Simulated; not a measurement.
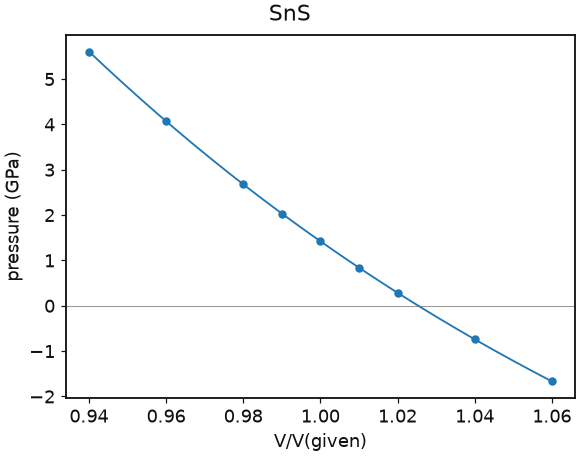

The plot gives the computed pressure against V/V(given) for SnS, space group Fm-3m (No. 225).

Cell as given: a = 4.101 Å, b = 4.101 Å, c = 4.101 Å, α = 60.00°, β = 60.00°, γ = 60.00°; 2 atoms.

How it was computed, with an electronic-structure code: periodic Kohn-Sham DFT of a crystal at fixed atoms, scaled to the stated factor times the given cell; pressure positive in compression. Level: PBE.

method frozen-core PAW; relativity scalar; k mesh 9×9×9; occupations Fermi–Dirac; smearing width 0.03 eV; wave cutoff 420 eV; PAW set soft_2.

V(given) is 24.39 Å³/atom.

Tabulate the plotted points.

```
V/V(given)  pressure (GPa)
      0.94           5.605
      0.96           4.067
      0.98           2.676
      0.99           2.032
      1.00           1.420
      1.01           0.838
      1.02           0.284
      1.04          -0.742
      1.06          -1.670
```

Note: small gap, it may come from the mesh.

Timing: 9 timed runs behind this (inputs of 2 atoms) took 2.2 to 11 s of wall time each (median 2.6 s), on one thread of Intel Xeon Platinum 8488C (Sapphire Rapids). The hosts were shared, so the times are rough. The program was a development build.
